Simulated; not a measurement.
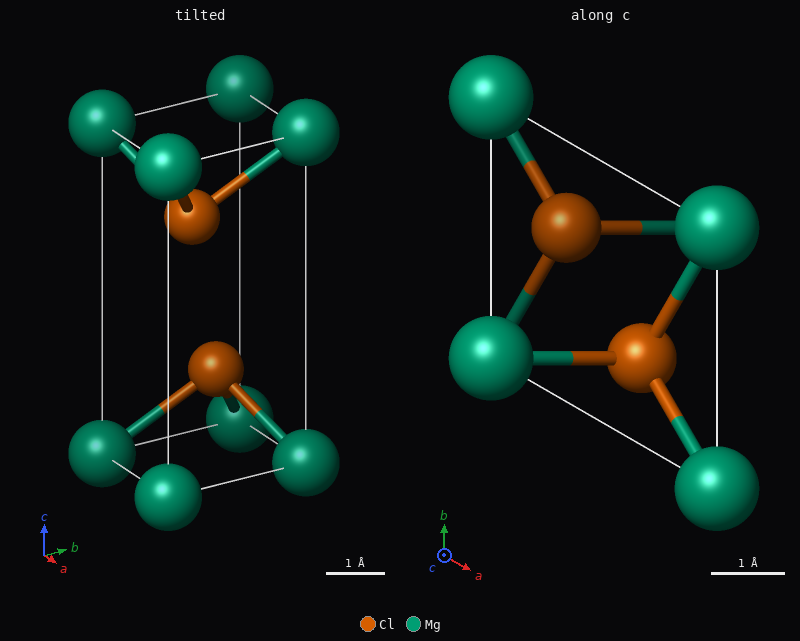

Crystal structure, ball-and-stick style, seen slightly off an axis and along the c axis. The conventional unit cell is outlined; an atom on or near a face, edge or corner is repeated at each equivalent position. Cell: a = 3.61 Å, b = 3.61 Å, c = 5.88 Å, α = 90.00°, β = 90.00°, γ = 120.00°.

About the cell: it is a structure as deposited in the Crystallography Open Database, scaled to 97.6 % of the listed volume, and it is unrelaxed. It was the input of a calculation with the program.

### In words:

The structure is one of MgCl2. It takes space group P-3m1 (No. 164) on a primitive hexagonal lattice. Prototype: cadmium iodide (CdI₂, 1T) type. Atoms per cell: 3 (1 Mg, 2 Cl). About every Cl there are three Mg in a trigonal pyramidal arrangement at about 2.5 Å. About every Mg there are six Cl in an octahedral arrangement at about 2.5 Å. The bonds build MgCl2 layers parallel to (001).

Theory: DFT, PAW plane waves, r2SCAN. Numerical settings: a kinetic-energy cutoff of 500 eV, Brillouin-zone sampling on an 8×8×5 mesh, cold smearing of 0.011 eV, no spin polarisation.

### What is the electronic character?

An insulator at this level, with a gap of 6.53 eV on the k-mesh.

### What net charge does each kind of atom have (Bader)?

Mg +1.74 e; Cl -0.87 e.

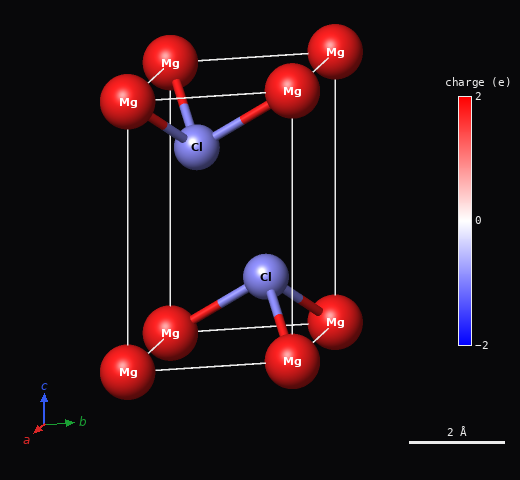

The atoms coloured by those charges. The run's cell of 3 atoms is drawn.

### Do the forces and the stress vanish for this geometry?

No. The largest force is 0.15 eV/Å, on Cl. The pressure is 1.4 GPa, so the cell would expand.

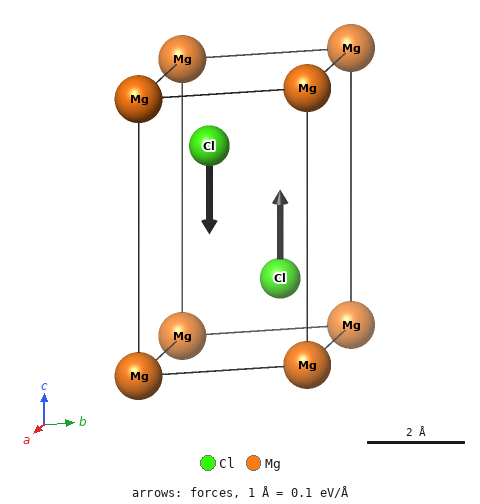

The forces as arrows. The run's cell of 3 atoms is drawn.

Cost: the run behind this (3 atoms in its input) took 23 s on one thread (processor not recorded). The program was a development build.
